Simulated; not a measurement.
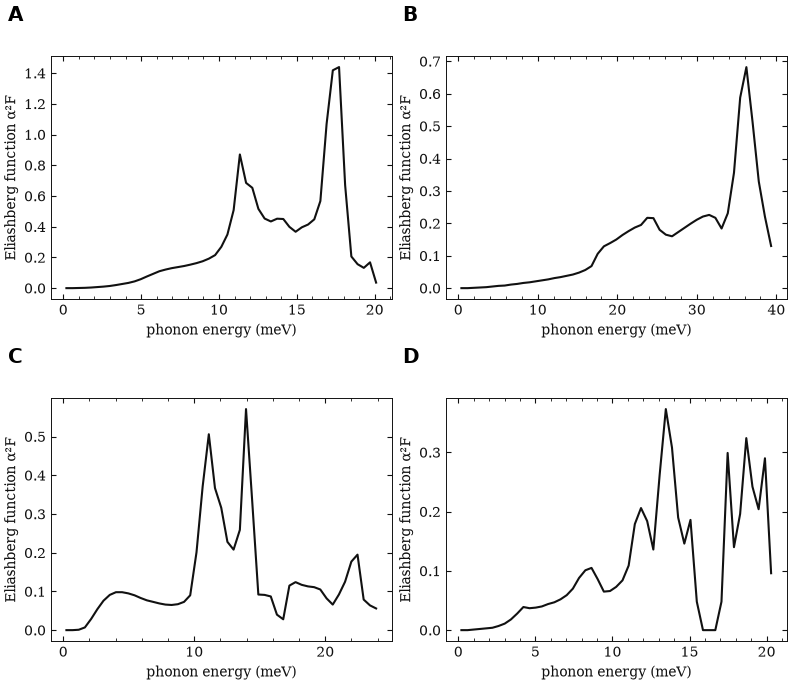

Each panel shows the Eliashberg function α²F against phonon energy for one of these solids: Al, Fm-3m (No. 225), 16.4 Å³/atom; InRh, Pm-3m (No. 221), 17.0 Å³/atom; Ta, Im-3m (No. 229), 18.3 Å³/atom; Te₂Pt, P-3m1 (No. 164), 26.1 Å³/atom.

How it was computed, with an electronic-structure code: plane-wave density functional theory, PAW datasets, Methfessel-Paxton smearing 0.2 eV: Eliashberg function alpha2F from a displaced supercell, averaged over each step of the axis. Level: PBE, no spin polarisation.

Q: Match the panels to the solids.

A: A is Ta (Eliashberg function α²F from 0.000 to 1.439); B is Al (Eliashberg function α²F from 0.000 to 0.682); C is InRh (Eliashberg function α²F from 0.000 to 0.571); D is Te₂Pt (Eliashberg function α²F from 0.000 to 0.373).

For Al, limits of the calculation: small supercell, couplings not converged in it.

For InRh, limits of the calculation: no spin-orbit coupling, which matters for these elements; not converged in the fine mesh; small supercell, couplings not converged in it.

For Ta, limits of the calculation: no spin-orbit coupling, which matters for these elements; not converged in the fine mesh; small supercell, couplings not converged in it.

For Te₂Pt, limits of the calculation: no spin-orbit coupling, which matters for these elements; not converged in the fine mesh; small supercell, couplings not converged in it.

Run times: 4 timed runs behind this (PBE phonon) took 20 s to 5.1 min of wall time each, on 8 threads of various Intel Xeon processors. Launch command: `dft run input.yaml --threads 8 --pin off --max-ram 15360MiB --backend cpu --events-out ev --progress --plain --runs-dir out`. The hosts were shared, and the program was a development build.
